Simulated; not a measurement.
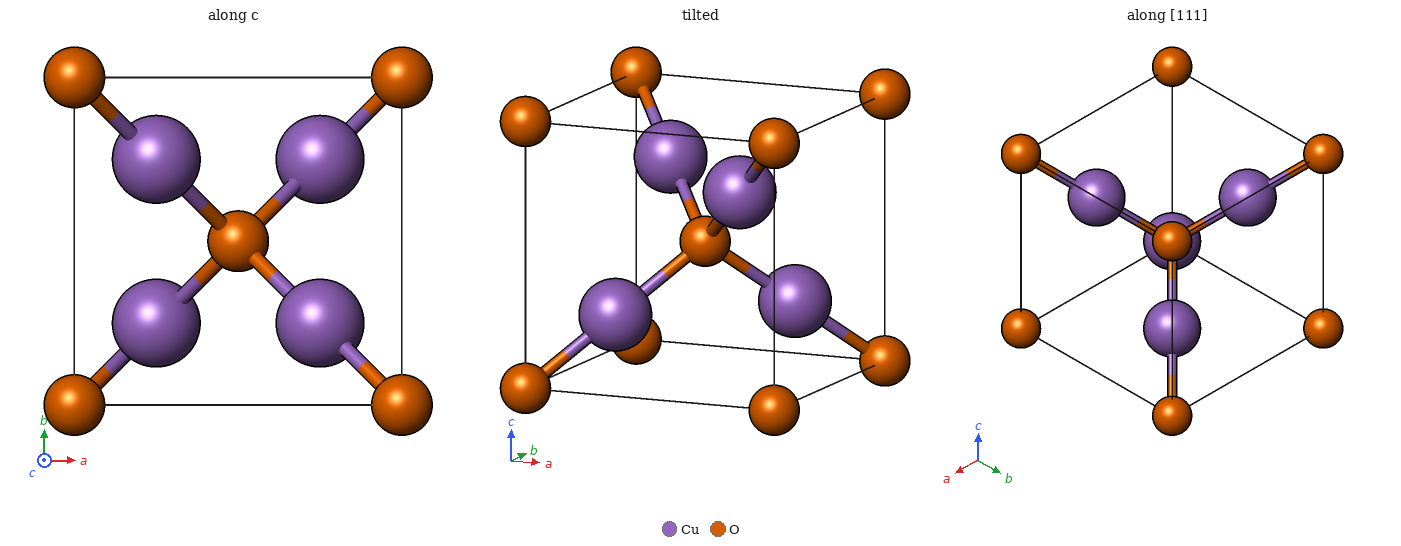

The figure gives a ball-and-stick picture of the atoms, viewed along the c axis, slightly off an axis and along [111]. Lines trace the edges of the conventional unit cell.

State composition, symmetry and coordination.

- Composition: Cu2O.
- Symmetry: Pn-3m (No. 224), primitive cubic lattice.
- The prototype is cuprite (Cu₂O) type.
- The cell comprises 2 formula units: 4 Cu, 2 O.
- Cu sits among two O in a linear arrangement. O bonds to four Cu in a tetrahedral arrangement.
- The bonds build a three-dimensional framework.

The structure was taken from a structure based on an entry of the Crystallography Open Database. The cell was then strained or its atoms displaced on purpose. It went into a calculation with the program.

At this level of theory the run's own cell isn't at rest (compressed, at 9 GPa), so its distances can differ from those at equilibrium, the more so the softer the solid.

Run time: a run of the PBEsol single point behind this (6 atoms in its input) took 3.9 s of wall time on one thread of Intel Xeon 6975P-C (Granite Rapids), with a peak memory of 0.44 GiB. The host was shared, so the time is rough. The program was a development build.
